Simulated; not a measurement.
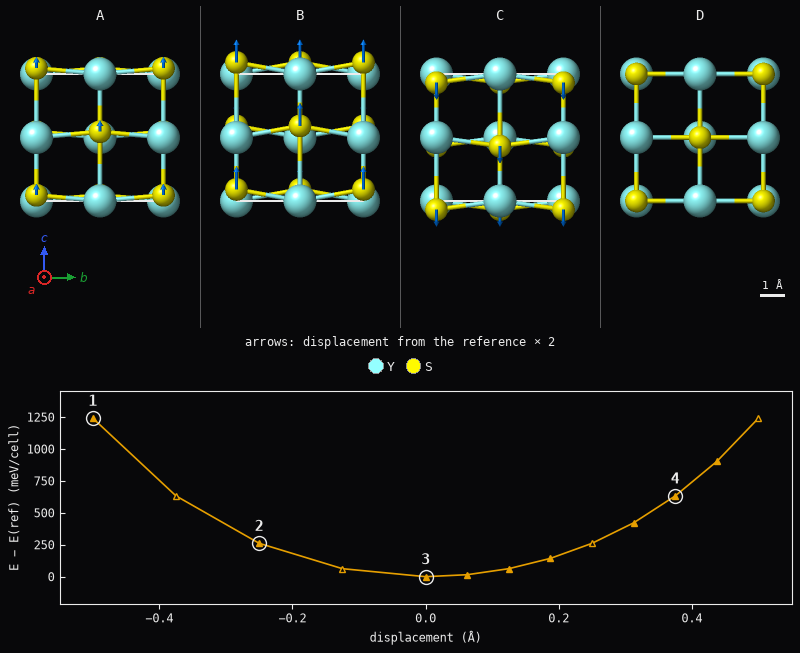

Crystalline YS (Fm-3m): the whole S sublattice is shifted rigidly, towards the nearest copy of atom 1 (Y) at 2.744 Å, all else fixed. The frames are shuffled; the numbered points of the plot belong to them. Hollow markers are points alike by symmetry, not computed again. Style: ball-and-stick. Shown: the conventional cell (4 times the calculation's cell), along the a axis. Blue arrows: displacements from the reference. Lengths and directions refer to the drawn axes.

Method: DFT r2SCAN, scalar-relativistic, plane waves, PAW. Set-up: plane-wave cutoff 500 eV; k-point mesh 16 × 16 × 16; occupations gaussian; smearing width 0.15 eV; no spin polarisation. Energies (free energies at the smearing named) are counted from the cell as listed in its source, which wasn't relaxed.

> Match the frames to the points.

Point 1 is frame B (the displacement −0.50 Å, 1242 meV/cell); 2 is frame A (the displacement −0.25 Å, 261 meV/cell); 3 is frame D (the displacement 0.00 Å, 0 meV/cell); 4 is frame C (the displacement 0.375 Å, 633 meV/cell). Of the computed points the lowest is at the displacement 0.00 Å, 0 meV/cell. At the ends of the scan the energy is 1242 meV/cell (−0.50 Å) and 1242 meV/cell (0.50 Å). A fit over the points gives a curvature at zero of about 8 eV/Å² per cell. The well is symmetric. At the highest point the shortest interatomic distance is 2.24 Å, against 2.74 Å in the reference. The distortion takes the space group from Fm-3m to I4mm.

Time and hardware: 9 of the runs behind this (r2SCAN single point; inputs of 2 atoms) took 10 to 38 s of wall time each (median 36 s), on one thread of Arm Neoverse V1. Launch command: `dft run input.yaml --threads 1 --pin off --max-ram 2560MiB --backend cpu --events-out ev --progress --plain --runs-dir out`. The hosts were shared with other jobs. The program was a development build.
